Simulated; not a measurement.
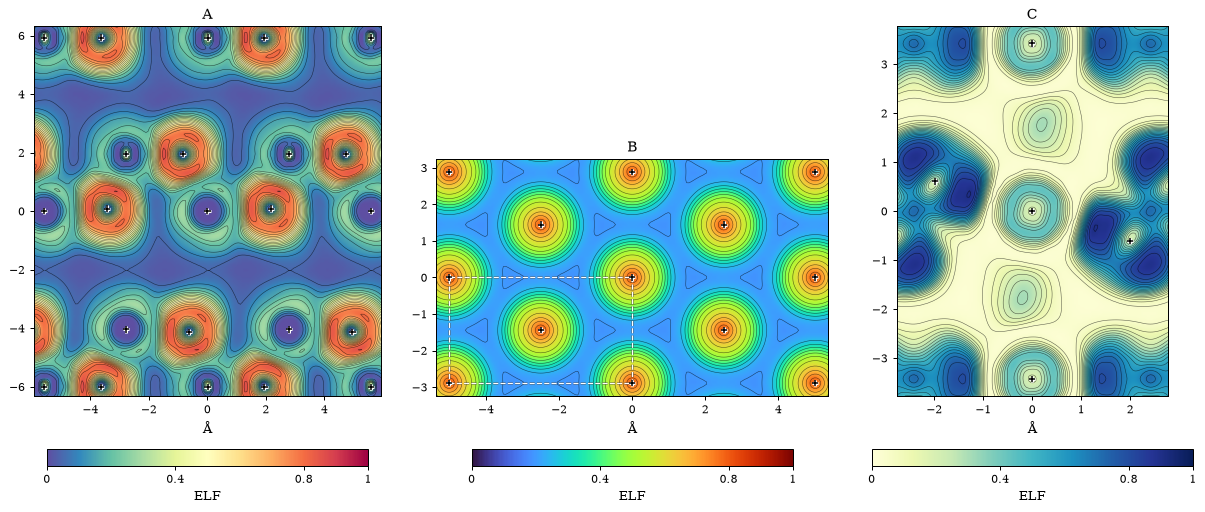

The electron localisation function of 3 systems, each on a plane through atoms (crosses mark nuclei in the plane).

Method: DFT PBEsol, scalar-relativistic, plane waves, PAW.

System 1: MgO$_{2}$, the (011) plane of the conventional cell. Space group Pa-3; a structure from a database of computed crystals, not necessarily the ambient phase.

```xyz
12
Lattice="4.8408 0.0000 0.0000 0.0000 4.8408 0.0000 0.0000 0.0000 4.8408" Properties=species:S:1:pos:R:3 pbc="T T T"
Mg    0.0000    2.4204    2.4204
Mg    2.4204    2.4204    0.0000
Mg    2.4204    0.0000    2.4204
Mg    0.0000    0.0000    0.0000
O     1.9926    0.4278    4.4130
O     0.4278    4.4130    1.9926
O     4.4130    1.9926    0.4278
O     2.8482    2.8482    2.8482
O     1.9926    1.9926    1.9926
O     0.4278    2.8482    4.4130
O     4.4130    0.4278    2.8482
O     2.8482    4.4130    0.4278
```

System 2: In$_{3}$GaN$_{4}$, the (110) plane of the conventional cell. Space group P6₃mc; a structure from a database of computed crystals, not necessarily the ambient phase.

```yaml
crystal:
  lattice:
    - [6.88994, 0.00000, 0.00000]
    - [-3.44497, 5.96686, 0.00000]
    - [0.00000, 0.00000, 5.58470]
  atoms:
    - { symbol: In, position: [0.16944, 0.83056, 0.49831] }
    - { symbol: In, position: [0.66112, 0.83056, 0.49831] }
    - { symbol: In, position: [0.16944, 0.33888, 0.49831] }
    - { symbol: In, position: [0.83056, 0.66112, 0.99831] }
    - { symbol: In, position: [0.33888, 0.16944, 0.99831] }
    - { symbol: In, position: [0.83056, 0.16944, 0.99831] }
    - { symbol: Ga, position: [0.66667, 0.33333, 0.49942] }
    - { symbol: Ga, position: [0.33333, 0.66667, 0.99942] }
    - { symbol: N, position: [0.17686, 0.82314, 0.88611] }
    - { symbol: N, position: [0.64627, 0.82314, 0.88611] }
    - { symbol: N, position: [0.17686, 0.35373, 0.88611] }
    - { symbol: N, position: [0.66667, 0.33333, 0.84732] }
    - { symbol: N, position: [0.33333, 0.66667, 0.34732] }
    - { symbol: N, position: [0.82314, 0.64627, 0.38611] }
    - { symbol: N, position: [0.35373, 0.17686, 0.38611] }
    - { symbol: N, position: [0.82314, 0.17686, 0.38611] }
```

System 3: Au, the (001) plane of the conventional cell. Space group C2/m; not relaxed (largest force 1.8 eV/Å).

```cif
data_structure
_symmetry_space_group_name_H-M 'P 1'
_symmetry_Int_Tables_number 1
_cell_length_a 5.0104
_cell_length_b 2.8928
_cell_length_c 14.1962
_cell_angle_alpha 90.000
_cell_angle_beta 93.373
_cell_angle_gamma 90.000
_cell_volume 205.40
loop_
_atom_site_label
_atom_site_type_symbol
_atom_site_fract_x
_atom_site_fract_y
_atom_site_fract_z
_atom_site_occupancy
Au1 Au 0.59721 0.50000 0.58333 1
Au2 Au 0.09721 0.00000 0.58333 1
Au3 Au 0.90279 0.00000 0.41667 1
Au4 Au 0.40279 0.50000 0.41667 1
Au5 Au 0.95833 0.50000 0.75000 1
Au6 Au 0.45833 0.00000 0.75000 1
Au7 Au 0.68056 0.50000 0.08333 1
Au8 Au 0.18056 0.00000 0.08333 1
Au9 Au 0.81944 0.00000 0.91667 1
Au10 Au 0.31944 0.50000 0.91667 1
Au11 Au 0.54168 0.00000 0.25000 1
Au12 Au 0.04168 0.50000 0.25000 1
```

Which map belongs to which system?

Panel A is system 2, In$_{3}$GaN$_{4}$: the plane holds In, Ga and N. Ga–N (1.94 Å): the ELF peaks at about 0.85 in the valence shell of N, 0.6 Å from its nucleus, and is about 0.50 at the midpoint. Panel B is system 3, Au: the plane holds Au. Au–Au (2.89 Å): the ELF is about 0.20 at the midpoint: no shared electron pair shows on this line. Panel C is system 1, MgO$_{2}$: the plane holds Mg and O. Mg–O (2.08 Å): the ELF peaks at about 0.90 in the valence shell of O, 0.8 Å from its nucleus, and is about 0.40 at the midpoint: an ionic contact with no shared pair.

Run times: 3 timed runs behind this (PBEsol single point; inputs of 6 to 16 atoms) took 6.3 to 39 s of wall time each, on 2 to 4 threads of AMD EPYC 9R45 (Zen 5) or Intel Xeon 6975P-C (Granite Rapids). Launch command of the longest: `dft run input.yaml --threads 4 --pin off --max-ram 10240MiB --backend cpu --events-out ev --progress --plain --runs-dir out`. The hosts were shared, so the times are rough. The program was a development build.
